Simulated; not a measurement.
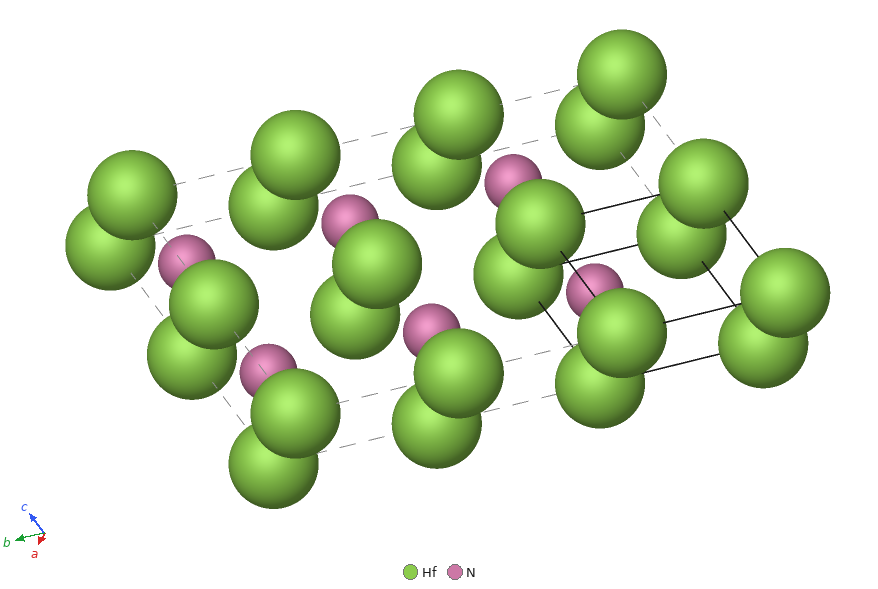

An orthographic spheres-only view of the structure, from a general direction. 1×3×2 cells are drawn; the solid outline is the simulation cell.

The run was set up as follows:
```yaml
crystal:
  lattice:
    - [0.0, 2.454822, 2.454822]
    - [2.454822, 0.0, 2.454822]
    - [2.454822, 2.454822, 0.0]
  atoms:
    - { symbol: Hf, position: [0.0, 0.0, 0.0] }
    - { symbol: "N", position: [0.75, 0.75, 0.6277915466] }
basis:
  ecutwfc: 420
kpoints:
  mp_grid: { grid: [16, 16, 16] }
hamiltonian:
  xc: pbesol
scf:
  occupations: { method: gaussian, width: 0.15 }
output:
  forces: true
  stress: true
  eigenvalues: true
```
Run as:
```sh
dft run input.yaml --threads 1 --pin off --max-ram 2560MiB --backend cpu --events-out ev --progress --plain --runs-dir out
```

The calculation used DFT PBEsol, scalar-relativistic, plane waves, PAW, with plane-wave cutoff 420 eV, 16×16×16 k-mesh, Gaussian smearing of 0.15 eV, no spin polarisation.

**Does it come out as a metal, or with a gap?**

No gap: in this calculation bands cross the Fermi level.

**What is the computed pressure?**

The computed pressure is 13.4 GPa (compressed: it would expand). The stress isn't hydrostatic: its largest component is 22.7 GPa in size.

The cell started as a structure listed in the Materials Project. The cell was then strained or its atoms displaced on purpose. It was run through an electronic-structure code as a DFT input.

At this level of theory the run's own cell isn't at rest (compressed, at 13 GPa and forces up to 7.0 eV/Å), so its distances can differ from those at equilibrium, the more so the softer the solid.

Timing: the PBEsol single point behind this (2 atoms in its input) needed 69 s (wall time) on one thread of Intel Xeon at 2.7 GHz, with a peak memory of 0.92 GiB. The host was shared, so the time is rough. The program was a development build.
